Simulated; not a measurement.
```
CELL_PARAMETERS angstrom
4.10604 0.00000 0.00000
0.00000 4.10604 0.00000
0.00000 0.00000 9.90386
ATOMIC_POSITIONS crystal
Pr 0.00000 0.00000 0.00000
Pr 0.50000 0.50000 0.50000
Pd 0.50000 0.00000 0.25000
Pd 0.00000 0.50000 0.75000
Pd 0.00000 0.50000 0.25000
Pd 0.50000 0.00000 0.75000
Si 0.00000 0.00000 0.61759
Si 0.50000 0.50000 0.11759
Si 0.00000 0.00000 0.38241
Si 0.50000 0.50000 0.88241
```

Space group I4/mmm; the SCF solution may not be the lowest one; no Hubbard U on the f states and no spin–orbit coupling; spin-polarised.

Computed with Kohn-Sham DFT of a periodic cell, LDA, built-in PAW.

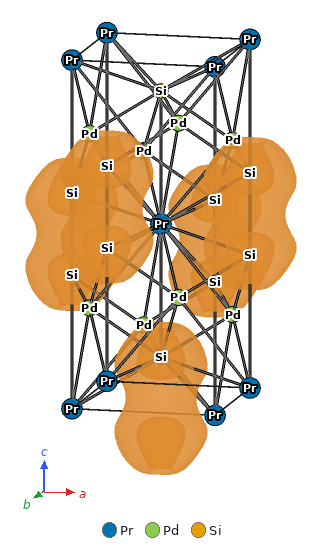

PrSi2Pd2. Isosurface of the ELF at 0.55 (orange), seen at an oblique angle. Core shells and regions of very low density are left out. Sticks mark near contacts.

In a PAW calculation such maps are meaningful between the atoms, not at the nuclei.

Identify the bonds, lone pairs and shells in this picture.

Answer. At this value the surface marks out two regions between bonded Si–Si atoms, counted in one cell of 10 atoms. Regions shared between cells count once.

Values along the shortest contacts:
Si–Si (2.33 Å): the ELF peaks at about 0.85 between the atoms. Si–Pd (2.44 Å): the ELF peaks at about 0.70 in the valence shell of Si, 0.9 Å from its nucleus, and is about 0.40 at the midpoint.

Timing: the LDA cell relaxation behind this (5 atoms in its input) took 39 s on 2 threads of AMD EPYC 9R05 (Zen 5), with a peak memory of 0.74 GiB. The command was `dft run input.yaml --threads 2 --pin off --max-ram 5632MiB --backend cpu --events-out ev --progress --plain --runs-dir out`. The host was shared, so the time is rough. The program was a development build.
